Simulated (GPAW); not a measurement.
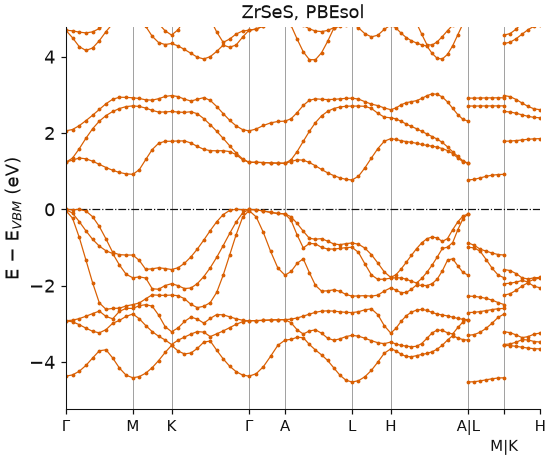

Describe the figure.

Band structure of ZrSeS, space group P3m1, 3 atoms in the cell (a = 3.788 Å, c = 6.112 Å (hexagonal axes)). GPAW 26.7.0; PBEsol, PAW data sets generated in the run's folder for this functional, no spin polarisation, no spin-orbit coupling, 6×6×3 k mesh, 600 eV cutoff, Fermi-Dirac smearing of 0.05 eV. Energies are counted from the top of the valence band.

The bands leave a gap. The gap along this path is 0.77 eV and indirect, from the valence-band top between K and Γ to the conduction-band bottom at L; the smallest direct gap is 1.24 eV, at Γ. At Γ the top valence band lies only 0.01 eV lower. The top valence band spans 1.8 eV and the lowest conduction band 1.1 eV. The direct gaps are 1.33 eV at A, 1.65 eV at L and 2.12 eV at M.

Spin-orbit coupling is left out, which matters for Se. The cell is under a strain of +1 % (tetragonal). LDA, GGA and most meta-GGA functionals understate gaps. The cell comes from a database of computed structures, and whether it is the stable form of this composition wasn't checked.

Cost: the PBEsol band structure behind this (3 atoms in its input) took 37 s on one thread of AMD EPYC 9R45 (Zen 5). The host was shared with other jobs.
